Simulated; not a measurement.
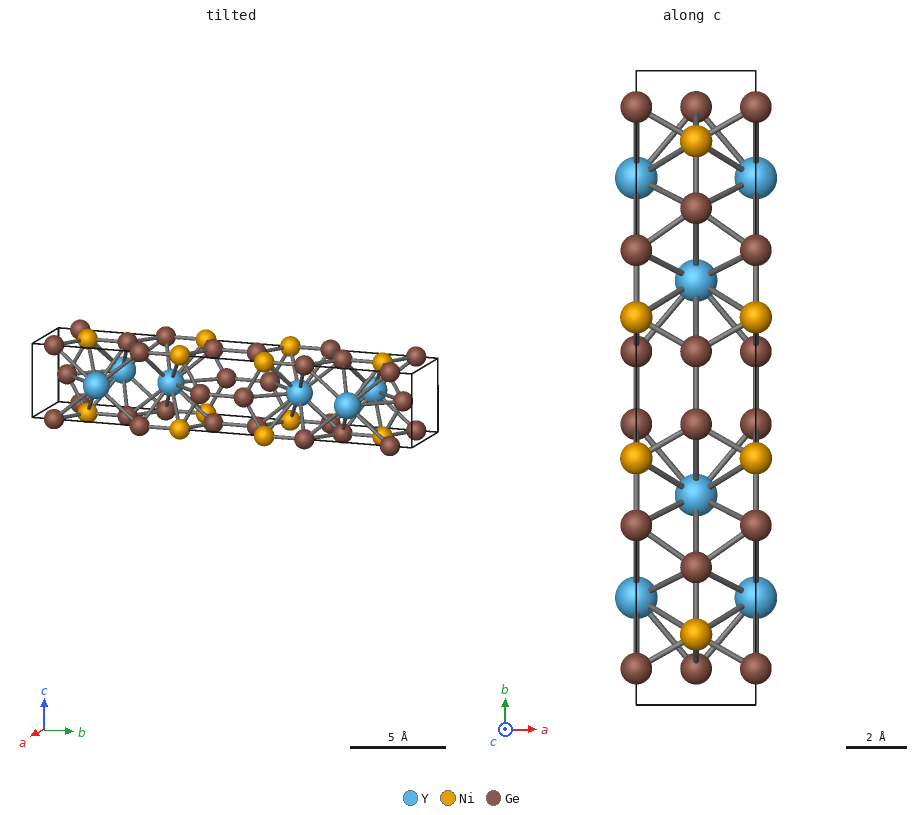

Shown here is a ball-and-stick view of the crystal, taken slightly off an axis and along the c axis. The parallelepiped is the conventional unit cell.

Cell constants: a = 4.01 Å, b = 21.27 Å, c = 3.99 Å, α = 90.00°, β = 90.00°, γ = 90.00°.

Contacts drawn as bonds: Ge–Ge up to 2.78 Å, Ge–Ni up to 2.90 Å, Ge–Y up to 3.91 Å, Ni–Y up to 3.45 Å (cut-off distances).

Question: What is the formula unit?

Answer: YNiGe₃. The cell holds 4 Y, 4 Ni, 12 Ge, counting shared atoms by their share.

Question: Give the crystal system and centring.

Answer: Base-centred orthorhombic.

Question: Name the space group.

Answer: Cmmm (No. 65), with Y on 4j, Ni on 4i, Ge on 4i, Ge on 4i and Ge on 4j.

It goes back to a structure listed in the Materials Project. It was relaxed at fixed volume with the program, DFT PBEsol, scalar-relativistic, plane waves, PAW.

Run time: the PBEsol fixed-volume relaxation behind this (10 atoms in its input) took 5 min (wall time) on 2 threads of Intel Xeon 6975P-C (Granite Rapids), with a peak memory of 1.9 GiB. The host was shared, so the time is rough. The program was a development build.
